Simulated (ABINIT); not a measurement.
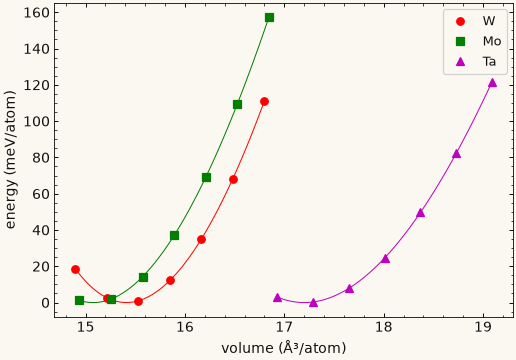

The figure shows the energy against volume, with one curve for each element, for Mo, Ta and W (all in space group Im-3m (No. 229)).

How it was computed, with ABINIT 10.8.3: plane-wave DFT, no spin polarisation; energies at scaled volumes of the given cell, shape and fractions fixed, counted from the fit's minimum, third-order Birch-Murnaghan fit. Level: LDA.

- occupations: Fermi–Dirac
- smearing width: 0.05 eV
- potentials: JTH PAW LDA v2.0

Settings that differ: W: wave cutoff 408 eV, k mesh 12×12×12; Mo: wave cutoff 571 eV, k mesh 12×12×12; Ta: wave cutoff 408 eV, k mesh 11×11×11.

Give the values behind the plot as a table.

W:
```
volume (Å³/atom)  energy (meV/atom)
           14.90                 19
           15.21                  3
           15.53                  1
           15.85                 12
           16.16                 35
           16.48                 68
           16.80                111
```

Mo:
```
volume (Å³/atom)  energy (meV/atom)
           14.94                  1
           15.26                  2
           15.57                 14
           15.89                 37
           16.21                 69
           16.53                109
           16.85                157
```

Ta:
```
volume (Å³/atom)  energy (meV/atom)
           16.93                  3
           17.29                  0
           17.65                  8
           18.01                 25
           18.37                 50
           18.73                 82
           19.09                122
```

Keep in mind: pressures at fixed basis lie under the slope of the energies; the cutoff is too low for a sound stress, which is left out (W, Ta).

Run times: 3 timed runs behind this (LDA equation of state) took 27 to 50 s of wall time each, on one thread of Intel Xeon Platinum 8488C (Sapphire Rapids) or Intel Xeon at 2.7 GHz. Launch command: `abinit run.abi > log 2>&1`. The hosts were shared, so the times are rough.
